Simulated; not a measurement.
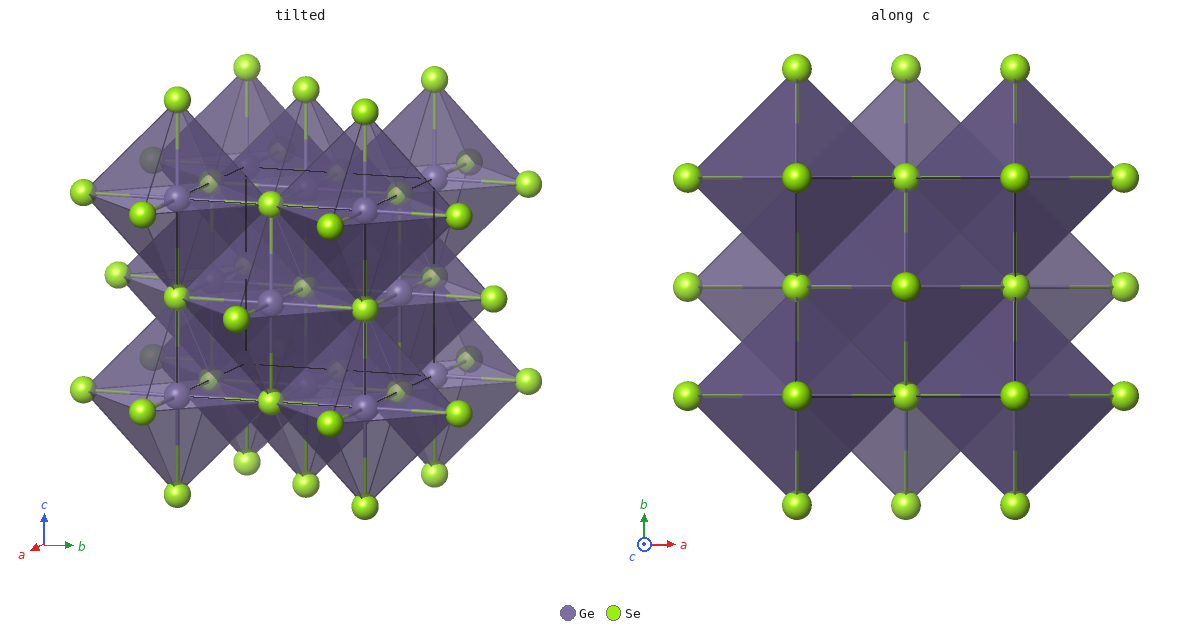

We look at a polyhedral model of the crystal slightly off an axis and along the c axis. The outline marks the conventional unit cell. A few atoms beyond the faces are included. Cell: a = 5.051 Å, b = 5.051 Å, c = 5.051 Å, α = 90.00°, β = 90.00°, γ = 90.00°.

The structure is one of GeSe. The lattice is face-centred cubic and the space group Fm-3m (No. 225). Prototype: rock salt (NaCl type). Cell content 4 Ge, 4 Se; Z = 4. The polyhedra are GeSe6 octahedra; they share corners and edges. Ge bonds to six Se in an octahedral arrangement at about 2.5 Å. Se sits among six Ge in an octahedral arrangement at about 2.5 Å. The bonds build a three-dimensional framework.

The starting point was a structure listed in the Materials Project. Earlier steps of the study may have refined or changed the cell and positions. The program was used for an electronic-structure calculation on it.

At this level of theory the cell isn't at rest (compressed, at 30 GPa), so its distances can differ from those at equilibrium, the more so the softer the solid.

Cost: the PBEsol single point behind this (2 atoms in its input) needed 20 s on one thread of Arm Neoverse N1. Launch command: `dft run input.yaml --threads 1 --pin off --max-ram 1331MiB --backend cpu --events-out ev --progress --plain --runs-dir out`. The host was shared, and the program was a development build.
